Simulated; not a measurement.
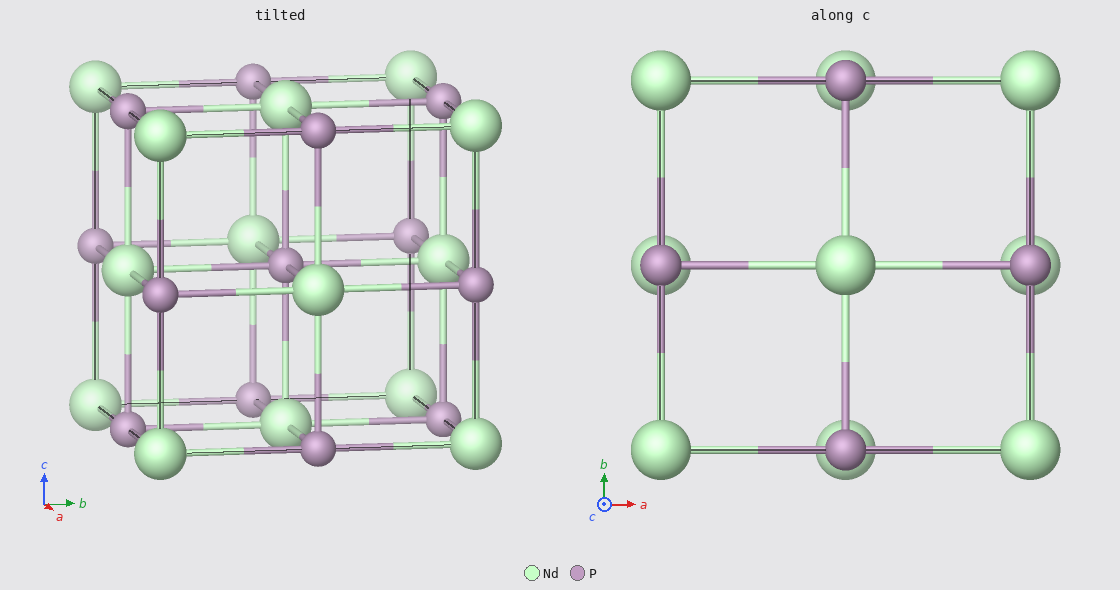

Ball-and-stick representation of a periodic structure, projected slightly off an axis and along the c axis. The conventional unit cell is drawn as a box.

Cell dimensions are a = 5.90 Å, b = 5.90 Å, c = 5.90 Å, α = 90.00°, β = 90.00°, γ = 90.00°.

Pairs joined by sticks: Nd–P up to 3.72 Å (cut-off distances).

### Formula?

NdP. The cell holds 4 Nd, 4 P, counting shared atoms by their share.

### Which space group describes the structure?

Fm-3m (No. 225), with Nd on 4a and P on 4b.

### What is the coordination of P?

Each P has six Nd in an octahedral arrangement at about 3.0 Å.

The cell started as a structure as deposited in the Crystallography Open Database. The cell was then strained or its atoms displaced on purpose. It was the input of a calculation with the program.

Run time: the run behind this (2 atoms in its input) took 75 s on one thread (processor not recorded). The program was a development build.
